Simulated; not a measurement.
```cif
data_structure
_symmetry_space_group_name_H-M 'P 1'
_symmetry_Int_Tables_number 1
_cell_length_a 6.9395
_cell_length_b 8.1585
_cell_length_c 6.3602
_cell_angle_alpha 90.000
_cell_angle_beta 107.668
_cell_angle_gamma 90.000
_cell_volume 343.11
loop_
_atom_site_label
_atom_site_type_symbol
_atom_site_fract_x
_atom_site_fract_y
_atom_site_fract_z
_atom_site_occupancy
Zr1 Zr 0.00000 0.15172 0.25000 1
Zr2 Zr 0.00000 0.84828 0.75000 1
Cl1 Cl 0.20692 0.09769 0.99451 1
Cl2 Cl 0.79308 0.09769 0.50549 1
Cl3 Cl 0.79308 0.90231 0.00549 1
Cl4 Cl 0.20692 0.90231 0.49451 1
Cl5 Cl 0.76409 0.33537 0.03480 1
Cl6 Cl 0.23591 0.33537 0.46520 1
Cl7 Cl 0.23591 0.66463 0.96520 1
Cl8 Cl 0.76409 0.66463 0.53480 1
```

Space group P2/c; a structure taken from a database or generated by program, which may or may not match a known phase; not relaxed (largest force 0.5 eV/Å); computed pressure about −3 GPa in this cell.

These are results of an electronic-structure code, DFT LDA, scalar-relativistic, plane waves, PAW, not measurements.

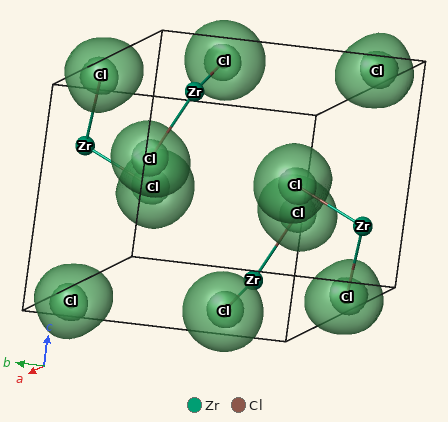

ZrCl₄. Isosurface of the ELF at 0.8 (green), seen at an oblique angle. Core shells and regions of very low density are left out. Sticks mark near contacts.

### Identify the bonds, lone pairs and shells in this picture.

The ELF exceeds this value in eight regions wrapped around Cl (the valence shell of each), counted in one cell of 10 atoms. Any copies at cell faces, edges or corners count once. Profiles from the grid: Zr–Cl (2.33 Å): the ELF peaks at about 0.85 in the valence shell of Cl, 0.7 Å from its nucleus, and is about 0.35 at the midpoint. Zr–Cl (2.51 Å): the ELF peaks at about 0.85 in the valence shell of Cl, 0.8 Å from its nucleus, and is about 0.35 at the midpoint.

### What Bader charges does the calculation give?

Electrons move from Zr towards Cl. Bader charges: Zr +2.25 and Cl −0.61 to −0.51 e.

### Does the calculation give a band gap?

It is gapped, with a Kohn–Sham gap of 3.6 eV at the computed k-points (the band edges may lie off the mesh, which would make the gap smaller).

Time and hardware: the LDA single point behind this (10 atoms in its input) took 8 min on one thread of AMD EPYC (Zen 3), with a peak memory of 1.7 GiB. Launch command: `dft run input.yaml --threads 1 --pin off --max-ram 2560MiB --backend cpu --events-out ev --progress --plain --runs-dir out`. The host was shared, so the time is rough. The program was a development build.
